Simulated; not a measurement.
## VO2: single-point calculation

System: VO2 (P4₂/mnm, 6 atoms in the cell).
Method: DFT, r2SCAN, plane waves, PAW, Ueff = 5 eV on V d.

The structure derives from an entry of the Crystallography Open Database. The run did not end well. Figures and captions count atoms from 1; the log counts them from 0 in places.

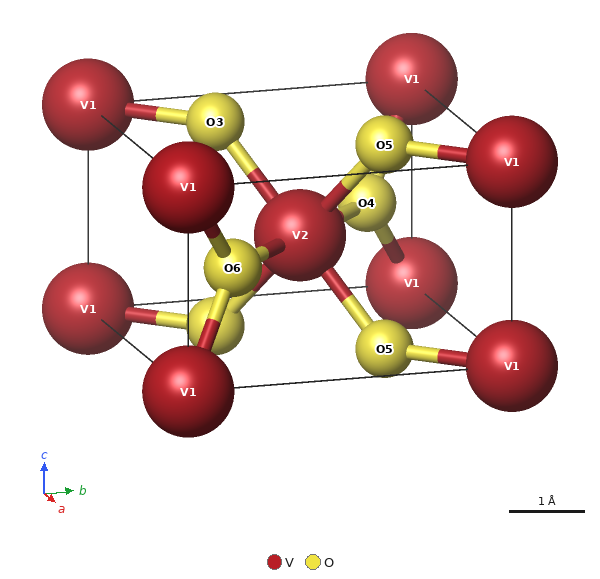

The structure as given in the input (ball-and-stick view of the cell of the calculation, seen slightly off an axis; atoms are numbered from 1 in the order of the input). Near neighbours in the crystal (not all of them lie inside the picture): V has 6 O at 1.91 to 1.93 Å; O has 3 V at 1.91 to 1.93 Å.

Input file:
```yaml
crystal:
  lattice:
    - [4.5406262434, 0.0, 0.0]
    - [0.0, 4.5406262434, 0.0]
    - [0.0, 0.0, 2.8298404512]
  atoms:
    - { symbol: V, position: [0.0, 0.0, 0.0], spin: 0.98 }
    - { symbol: V, position: [0.5, 0.5, 0.5], spin: 0.98 }
    - { symbol: O, position: [0.3003240346, 0.3003240346, 0.0] }
    - { symbol: O, position: [0.1996759654, 0.8003240346, 0.5] }
    - { symbol: O, position: [0.6996759654, 0.6996759654, 0.0] }
    - { symbol: O, position: [0.8003240346, 0.1996759654, 0.5] }
basis:
  ecutwfc: 500
kpoints:
  mp_grid: { grid: [8, 8, 12] }
hamiltonian:
  xc: r2scan
  hubbard: { sites: [{ species: V, l: d, u_eff: 5.0 }], double_counting: fll }
scf:
  occupations: { method: gaussian, width: 0.1 }
output:
  forces: true
  eigenvalues: true
  stress: true
magnetization:
  spin_polarized: true
```

Command:
```bash
dft run input.yaml --threads 8 --pin off --max-ram 20480MiB --backend cpu --events-out ev --progress --plain --runs-dir out
```

The program's output:
```
V: projections on atomic orbitals take those of the free atom [Ne] 3s2 3p6 3d3 4s2, of charge +0.00 (hamiltonian.pseudopotentials.projection_atoms); the dataset's partial waves leave at most 5.8e-7 of an orbital's norm unspanned inside its sphere
O: projections on atomic orbitals take those of the free atom [He] 2s2 2p4, of charge +0.00 (hamiltonian.pseudopotentials.projection_atoms); the dataset's partial waves leave at most 1.9e-8 of an orbital's norm unspanned inside its sphere
Engine: dft, x86_64-unknown-linux-gnu
Pseudopotentials: kind: paw
Pseudopotential: V, paw, valence charge 13, recommended cutoff 500 eV (meta_gga), V.paw
Pseudopotential: O, paw, valence charge 6, recommended cutoff 500 eV (meta_gga), O.paw
Functional definition: r2SCAN
  parameter k0 = 0.174
  parameter k1 = 0.065
  parameter a1 = 4.9479
  exchange = r2scan_x(k0 = k0, k1 = k1, a1 = a1)
  correlation = r2scan_c
Crystal: 6 atoms, lattice volume = 58.344 Å³
Basis set: ecut = 500 eV, 1511 PW (Γ), exchange–correlation on 144×144×96 points (64 copies of the dense FFT grid, shifted against one another)
Bands: 32, of which v1, the nominal top of the filled ones, is band 25 counted from 1 (24 counted from 0)
Symmetry: 16 space group operations
Space group: P42/mnm (ITA 136), of the structure as read, at distance tolerance 3.9e-5 Å
Magnetic group: BNS 136.495 (UNI 1155), of the structure as read, at distance tolerance 3.9e-5 Å
k-points: 105 of 768
Non-local potential: V, projectors of the file, l = 0: 3, l = 1: 2, l = 2: 3, l = 3: 1
Non-local potential: O, projectors of the file, l = 0: 2, l = 1: 2, l = 2: 1
PAW form: soft (Blöchl's): semilocal exchange-correlation on the pseudo side does not see the compensation charge
PAW frozen core: V, regenerated for the run's functional (the file was generated under x = pbe(κ = 0.804, μ = 0.2195149727645171), c = pbe(β = 0.06672455060314922))
PAW frozen core: O, regenerated for the run's functional (the file was generated under x = pbe(κ = 0.804, μ = 0.2195149727645171), c = pbe(β = 0.06672455060314922))
PAW one-centre angular grid: V, 590 points (default); XC on 160 Gauss nodes
PAW one-centre angular grid: O, 302 points (default); XC on 160 Gauss nodes
Initial density: superposition of atomic densities (chi_scale 0.1, normalization cell, long waves kept (reshape's long-wave potential 0.00 eV rms))
Starting moments: Σ|m| = 1.96 μB on 2 of 6 sites
Initial wavefunctions: pseudopotential atomic-orbital guess
Functional: x = r2scan, c = r2scan; τ floored in thin density (d = 2e-4 eV/Å³)
SCF iter   1: F=—  HF=-8103.206022 eV  |F-HF|=—  |Δ(HF+E_count)|=         —  Δρ=5.22e-2 (↑2.93e-2 ↓5.22e-2)  dr2=3.25e0  dr2_τ=1.81e-1  dr2_m=1.76e-1  M=2.000 μB ∫|m|=2.702 μB  β_m=1.00  ethr=3.10e-3  ⟨swp⟩=6.0  Hψ=23951  notcnv=0
preconditioner: auto → Kerker (q_TF=auto, 2.659 Å⁻¹)  [metal: Δε(μ)=0.001 eV  Ē_g=10.731 eV  σ=0.100 eV  W_gap=0.01  n_scr=18 (ndim 8)  ℏωp=28.3 eV  f_vac=0.000  D(μ)=3.38/eV (n_scr^D=38)]
spin=Collinear: Kerker preconditioning applied to the charge; magnetization (m = ρ↑ − ρ↓) channel mixes plain (no charge-response kernel on spin).
SCF iter   2: F=—  HF=-8103.570014 eV  |F-HF|=—  |Δ(HF+E_count)|=   3.64e-1  Δρ=2.55e-2 (↑2.20e-2 ↓2.55e-2)  dr2=9.06e-1  dr2_τ=2.27e-2  dr2_m=4.95e-2  M=2.000 μB ∫|m|=3.171 μB  β_m=1.00  ethr=3.10e-3  ⟨swp⟩=2.7  Hψ=13662  notcnv=0  defer=257  κ⁻¹=1.0e0(r=1)
SCF iter   3: F=—  HF=-8103.869514 eV  |F-HF|=—  |Δ(HF+E_count)|=   3.00e-1  Δρ=1.85e-2 (↑1.85e-2 ↓1.54e-2)  dr2=4.65e-1  dr2_τ=1.06e-2  dr2_m=2.01e-2  M=2.000 μB ∫|m|=3.452 μB  β_m=1.00  ethr=1.81e-3  ⟨swp⟩=2.1  Hψ=8575  notcnv=0  defer=227  κ⁻¹=1.5e-2(r=2)
SCF iter   4: F=—  HF=-8104.116628 eV  |F-HF|=—  |Δ(HF+E_count)|=   2.47e-1  Δρ=1.25e-2 (↑1.25e-2 ↓9.42e-3)  dr2=2.05e-1  dr2_τ=4.55e-3  dr2_m=5.96e-3  M=2.000 μB ∫|m|=3.445 μB  β_m=0.30  ethr=9.31e-4  ⟨swp⟩=2.7  Hψ=11925  notcnv=0  defer=227  κ⁻¹=8.6e-4(r=3)
SCF iter   5: F=—  HF=-8104.256589 eV  |F-HF|=—  |Δ(HF+E_count)|=   1.40e-1  Δρ=1.09e-2 (↑1.09e-2 ↓3.63e-3)  dr2=4.29e-2  dr2_τ=2.53e-3  dr2_m=1.93e-2  M=2.000 μB ∫|m|=3.637 μB  β_m=1.00  ethr=4.11e-4  ⟨swp⟩=2.5  Hψ=11757  notcnv=0  defer=264  κ⁻¹=3.5e-4(r=4)
SCF iter   6: F=—  HF=-8104.448169 eV  |F-HF|=—  |Δ(HF+E_count)|=   1.92e-1  Δρ=1.46e-2 (↑1.46e-2 ↓4.63e-3)  dr2=1.79e-1  dr2_τ=2.22e-3  dr2_m=1.61e-2  M=2.000 μB ∫|m|=3.807 μB  β_m=1.00  ethr=8.57e-5  ⟨swp⟩=2.1  Hψ=12922  notcnv=0  defer=280  κ⁻¹=2.1e-4(r=5)
SCF iter   7: F=—  HF=-8104.598469 eV  |F-HF|=—  |Δ(HF+E_count)|=   1.50e-1  Δρ=9.65e-3 (↑9.65e-3 ↓2.31e-3)  dr2=2.67e-2  dr2_τ=1.13e-3  dr2_m=9.94e-3  M=2.000 μB ∫|m|=3.757 μB  β_m=0.30  ethr=8.57e-5  ⟨swp⟩=2.1  Hψ=13211  notcnv=0  defer=299  κ⁻¹=3.5e-5(r=6)
SCF iter   8: F=—  HF=-8104.790426 eV  |F-HF|=—  |Δ(HF+E_count)|=   1.92e-1  Δρ=1.25e-2 (↑1.25e-2 ↓1.80e-3)  dr2=5.26e-2  dr2_τ=1.15e-3  dr2_m=2.14e-2  M=2.000 μB ∫|m|=3.659 μB  β_m=0.30  ethr=5.34e-5  ⟨swp⟩=2.1  Hψ=12541  notcnv=0  defer=302  κ⁻¹=4.0e-6(r=7)
SCF iter   9: F=—  HF=-8104.962597 eV  |F-HF|=—  |Δ(HF+E_count)|=   1.72e-1  Δρ=1.46e-2 (↑1.46e-2 ↓1.71e-3)  dr2=7.97e-2  dr2_τ=9.78e-4  dr2_m=2.70e-2  M=2.000 μB ∫|m|=3.580 μB  β_m=0.30  ethr=5.34e-5  ⟨swp⟩=1.6  Hψ=7853  notcnv=0  defer=301  κ⁻¹=3.2e-6(r=8)
SCF iter  10: F=—  HF=-8105.116596 eV  |F-HF|=—  |Δ(HF+E_count)|=   1.54e-1  Δρ=1.89e-2 (↑1.89e-2 ↓3.00e-3)  dr2=1.80e-1  dr2_τ=1.75e-3  dr2_m=3.60e-2  M=2.000 μB ∫|m|=3.454 μB  β_m=0.30  ethr=5.34e-5  ⟨swp⟩=1.6  Hψ=7459  notcnv=0  defer=311  κ⁻¹=2.6e-6(r=8)
SCF iter  11: F=—  HF=-8105.237563 eV  |F-HF|=—  |Δ(HF+E_count)|=   1.21e-1  Δρ=1.98e-2 (↑1.98e-2 ↓3.42e-3)  dr2=2.25e-1  dr2_τ=1.70e-3  dr2_m=3.77e-2  M=2.000 μB ∫|m|=3.338 μB  β_m=0.30  ethr=5.34e-5  ⟨swp⟩=2.0  Hψ=9293  notcnv=0  defer=324  κ⁻¹=3.4e-6(r=8)
SCF iter  12: F=—  HF=-8105.306498 eV  |F-HF|=—  |Δ(HF+E_count)|=   6.89e-2  Δρ=1.57e-2 (↑1.57e-2 ↓1.78e-3)  dr2=1.31e-1  dr2_τ=9.36e-4  dr2_m=2.92e-2  M=2.000 μB ∫|m|=3.268 μB  β_m=0.30  ethr=5.34e-5  ⟨swp⟩=2.2  Hψ=11983  notcnv=0  defer=344  κ⁻¹=6.6e-6(r=8)
SCF iter  13: F=—  HF=-8105.353469 eV  |F-HF|=—  |Δ(HF+E_count)|=   4.70e-2  Δρ=1.09e-2 (↑1.09e-2 ↓1.96e-3)  dr2=4.53e-2  dr2_τ=5.18e-4  dr2_m=2.07e-2  M=2.000 μB ∫|m|=3.216 μB  β_m=0.30  ethr=5.34e-5  ⟨swp⟩=2.3  Hψ=12270  notcnv=0  defer=355  κ⁻¹=1.2e-5(r=8)
SCF iter  14: F=—  HF=-8105.391174 eV  |F-HF|=—  |Δ(HF+E_count)|=   3.77e-2  Δρ=7.65e-3 (↑7.65e-3 ↓3.15e-3)  dr2=1.29e-2  dr2_τ=3.27e-4  dr2_m=1.51e-2  M=2.000 μB ∫|m|=3.167 μB  β_m=0.30  ethr=5.34e-5  ⟨swp⟩=2.1  Hψ=9710  notcnv=0  defer=364  κ⁻¹=1.6e-5(r=8)
SCF iter  15: F=—  HF=-8105.421746 eV  |F-HF|=—  |Δ(HF+E_count)|=   3.06e-2  Δρ=8.10e-3 (↑8.10e-3 ↓1.97e-3)  dr2=1.80e-2  dr2_τ=3.31e-4  dr2_m=1.34e-2  M=2.000 μB ∫|m|=3.103 μB  β_m=1.20  ethr=2.57e-5  ⟨swp⟩=1.7  Hψ=7250  notcnv=0  defer=364
Mixer restart at iter 15: flushing history
spin-set hold released at iteration 15 (site moments' squared step at or under half its running peak, from the soft ceiling on): the magnetisation degrees of freedom join the quasi-Newton model from the next iteration; the mixer history was flushed
SCF iter  16: F=—  HF=-8105.442058 eV  |F-HF|=—  |Δ(HF+E_count)|=   2.03e-2  Δρ=3.26e-3 (↑3.26e-3 ↓1.83e-3)  dr2=9.31e-3  dr2_τ=1.67e-4  dr2_m=7.57e-4  M=2.000 μB ∫|m|=3.001 μB  β_m=1.20  ethr=2.57e-5  ⟨swp⟩=2.0  Hψ=12586  notcnv=0  defer=370  κ⁻¹=1.0e0(r=1)
SCF iter  17: F=—  HF=-8105.463230 eV  |F-HF|=—  |Δ(HF+E_count)|=   2.12e-2  Δρ=1.84e-3 (↑1.84e-3 ↓1.33e-3)  dr2=2.67e-3  dr2_τ=3.38e-5  dr2_m=1.31e-4  M=2.000 μB ∫|m|=2.917 μB  β_m=1.20  ethr=1.86e-5  ⟨swp⟩=2.1  Hψ=9558  notcnv=0  defer=369  κ⁻¹=2.5e-1(r=2)
SCF iter  18: F=—  HF=-8105.479524 eV  |F-HF|=—  |Δ(HF+E_count)|=   1.63e-2  Δρ=1.17e-3 (↑1.17e-3 ↓9.91e-4)  dr2=1.01e-3  dr2_τ=2.07e-5  dr2_m=1.02e-4  M=2.000 μB ∫|m|=2.819 μB  β_m=1.20  ethr=5.33e-6  ⟨swp⟩=2.1  Hψ=11207  notcnv=0  defer=368  κ⁻¹=4.8e-2(r=3)
SCF iter  19: F=—  HF=-8105.484834 eV  |F-HF|=—  |Δ(HF+E_count)|=   5.31e-3  Δρ=8.14e-4 (↑8.14e-4 ↓6.22e-4)  dr2=5.10e-4  dr2_τ=1.09e-5  dr2_m=5.32e-5  M=2.000 μB ∫|m|=2.740 μB  β_m=1.20  ethr=2.03e-6  ⟨swp⟩=2.0  Hψ=11580  notcnv=0  defer=368  κ⁻¹=5.9e-3(r=4)
SCF iter  20: F=—  HF=-8105.486603 eV  |F-HF|=—  |Δ(HF+E_count)|=   1.77e-3  Δρ=6.07e-4 (↑6.07e-4 ↓4.29e-4)  dr2=3.08e-4  dr2_τ=3.53e-6  dr2_m=1.66e-5  M=2.000 μB ∫|m|=2.699 μB  β_m=1.20  ethr=1.02e-6  ⟨swp⟩=2.2  Hψ=10438  notcnv=0  defer=369  κ⁻¹=2.9e-3(r=5)
SCF iter  21: F=—  HF=-8105.488705 eV  |F-HF|=—  |Δ(HF+E_count)|=   2.10e-3  Δρ=2.50e-4 (↑2.50e-4 ↓2.00e-4)  dr2=4.74e-5  dr2_τ=8.05e-7  dr2_m=1.20e-6  M=2.000 μB ∫|m|=2.627 μB  β_m=1.20  ethr=6.16e-7  ⟨swp⟩=2.5  Hψ=12368  notcnv=0  defer=368  κ⁻¹=5.7e-4(r=6)
SCF iter  22: F=—  HF=-8105.488861 eV  |F-HF|=—  |Δ(HF+E_count)|=   1.56e-4  Δρ=1.79e-4 (↑1.79e-4 ↓1.44e-4)  dr2=2.26e-5  dr2_τ=4.76e-7  dr2_m=7.40e-7  M=2.000 μB ∫|m|=2.616 μB  β_m=1.20  ethr=9.48e-8  ⟨swp⟩=2.0  Hψ=10961  notcnv=0  defer=393  κ⁻¹=4.6e-4(r=7)
SCF iter  23: F=—  HF=-8105.488972 eV  |F-HF|=—  |Δ(HF+E_count)|=   1.10e-4  Δρ=5.30e-5 (↑5.30e-5 ↓4.48e-5)  dr2=2.86e-6  dr2_τ=7.07e-8  dr2_m=1.21e-7  M=2.000 μB ∫|m|=2.606 μB  β_m=1.20  ethr=4.52e-8  ⟨swp⟩=2.1  Hψ=11465  notcnv=0  defer=393  κ⁻¹=1.4e-4(r=8)
SCF iter  24: F=—  HF=-8105.488978 eV  |F-HF|=—  |Δ(HF+E_count)|=   6.31e-6  Δρ=2.20e-5 (↑2.19e-5 ↓2.20e-5)  dr2=8.87e-7  dr2_τ=1.75e-8  dr2_m=8.98e-9  M=2.000 μB ∫|m|=2.605 μB  β_m=1.20  ethr=5.72e-9  ⟨swp⟩=2.0  Hψ=10722  notcnv=0  defer=393  κ⁻¹=2.1e-5(r=8)
SCF iter  25: F=—  HF=-8105.488979 eV  |F-HF|=—  |Δ(HF+E_count)|=   1.33e-6  Δρ=1.12e-5 (↑1.12e-5 ↓1.03e-5)  dr2=2.33e-7  dr2_τ=4.56e-9  dr2_m=7.59e-9  M=2.000 μB ∫|m|=2.605 μB  β_m=1.20  ethr=1.77e-9  ⟨swp⟩=2.5  Hψ=11000  notcnv=0  defer=393  κ⁻¹=2.6e-5(r=8)
SCF iter  26: F=-8105.488980 eV  HF=-8105.488980 eV  |F-HF|=3.65e-8  |Δ(HF+E_count)|=   3.99e-7  Δρ=5.57e-6 (↑5.57e-6 ↓4.96e-6)  dr2=4.32e-8  dr2_τ=7.47e-10  dr2_m=9.99e-10  M=2.000 μB ∫|m|=2.606 μB  ethr=2.00e-10  ⟨swp⟩=7.4  Hψ=28579  notcnv=0
SCF 1 converged in 26 iterations: F = -8105.488980 eV  dr2 = 4.32e-8
  greatest PAW one-centre occupation: 1.000 electrons in one spin orbital (limit 2), on the V atom at site 0 (counted from 0), in its partial waves of l = 0
Symmetry: 4 space group operations
k-points: 250 of 768
Initial density: read from a saved state, or passed on in memory by an earlier SCF of this step, an earlier step, the calling program or the single point that the run made first
Starting moments: Σ|m| = 1.96 μB on 2 of 6 sites; this step starts from the density that it was given
SCF iter   1: F=—  HF=-8104.626530 eV  |F-HF|=—  |Δ(HF+E_count)|=         —  Δρ=4.88e-2 (↑4.88e-2 ↓5.39e-6)  dr2=4.75e-1  dr2_τ=2.16e-2  dr2_m=3.18e-1  M=2.000 μB ∫|m|=2.304 μB  ethr=2.00e-6  ⟨swp⟩=1.0  Hψ=102865  notcnv=0
preconditioner: auto → Resta (q_TF=auto, 2.659 Å⁻¹)  ε∞=7.8  [insulator: Δε(μ)=1.347 eV  Ē_g=10.837 eV  σ=0.100 eV  W_gap=1.00  n_scr=18 (ndim 8)  ℏωp=28.3 eV  f_vac=0.022  D(μ)=0.00/eV (n_scr^D=0)  ε∞_Penn≈7.8]
spin=Collinear: Resta preconditioning applied to the charge; magnetization (m = ρ↑ − ρ↓) channel mixes plain (no charge-response kernel on spin).
```

Outcome:

| quantity | value |
| --- | --- |
| outcome | stopped at the time limit |
| space group (tolerance 0.01 Å) | P4₂/mnm (136) |
| hardware | 8 threads of AMD EPYC (Zen 3), 189 GiB of memory available, shared host |
| wall time | 4.2 min (CPU time 15 min) |
| peak memory | 2.7 GiB |

Settings chosen away from the usual ones: hamiltonian.hubbard set to {"sites": [{"species": "V", "l": "d", "u_eff": 5.0}], "double_counting": "fll"}. The run was cut off by its time limit, so the output is incomplete.
